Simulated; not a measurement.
AlGaP$_{2}$

Input file:

```
crystal:
  lattice:
    - [4.0543209116, 0.0, 0.0]
    - [0.0, 4.0543209116, 0.0]
    - [0.0, 0.0, 5.2056282874]
  atoms:
    - { symbol: Al, position: [0.5, 0.5, 0.5] }
    - { symbol: Ga, position: [0.0, 0.0, 0.0] }
    - { symbol: P, position: [0.0, 0.5, 0.2518427019] }
    - { symbol: P, position: [0.5, 0.0, 0.7481572981] }
kpoints:
  mp_grid: { grid: [6, 6, 6] }
  band_path:
    path:
      - [0.0, 0.0, 0.0]
      - [0.0, 0.5, 0.0]
      - [0.5, 0.5, 0.0]
      - [0.0, 0.0, 0.5]
      - [0.0, 0.5, 0.5]
      - [0.5, 0.5, 0.5]
      - [0.0, 0.0, 0.05]
      - [0.0, 0.0, 0.125]
    npoints: 1
hamiltonian:
  xc: r2scan
scf:
  occupations: { method: fixed }
  n_extra_bands: 5
output:
  forces: true
  stress: true
  eigenvalues: true
  write_density: true
  write_potential: true
  elf: true
  volumetric_format: npy
```

Command:

```sh
dft run input.yaml --threads 4 --pin off --max-ram 3686MiB --backend cpu --events-out ev --progress --plain --runs-dir out
```

Below, planes, directions and counts refer to the conventional cell (a = 4.05 Å, b = 4.05 Å, c = 5.21 Å, α = 90.00°, β = 90.00°, γ = 90.00°).

Space group P-4m2; a cell that goes back to a database of computed crystals (as listed there, or changed since), not necessarily the ambient phase; started from the database structure prototype, which need not be the ambient phase; changed on purpose from its base cell (epitaxial xy strain +4.8%); computed pressure about −4 GPa in this cell.

These are results of an electronic-structure code, DFT, r2SCAN, plane waves, PAW, not measurements.

Q: Predict the valence pseudo-density and electron localisation function between the atoms.

A: Al–P (2.40 Å): ρ is about 0.51 e/Å³ halfway; the ELF peaks at about 0.95 between the atoms; localised, covalent bonding.

Q: Does the calculation make it a metal, or give it a gap?

A: It is gapped, with a Kohn–Sham gap of 1.3 eV at the computed k-points (the band edges may lie off the mesh, which would make the gap smaller).

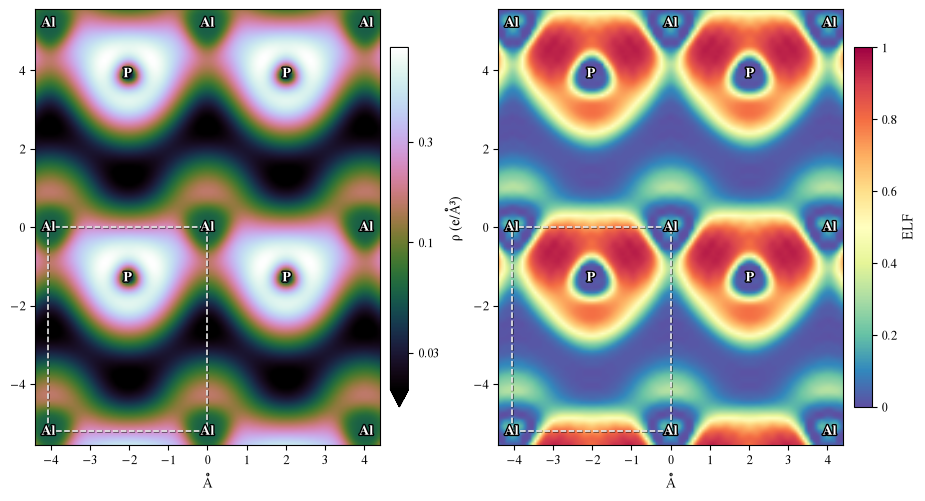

Computed valence pseudo-density and electron localisation function on the (010) plane of the conventional cell, in this order. 

Core electrons are frozen (PAW), and the valence fields are smoothed inside the atomic spheres.

Timing: the r2SCAN single point behind this (4 atoms in its input) took 9.8 s on 4 threads of Arm Neoverse N1, with a peak memory of 0.49 GiB. The host was shared with other jobs. The program was a development build.
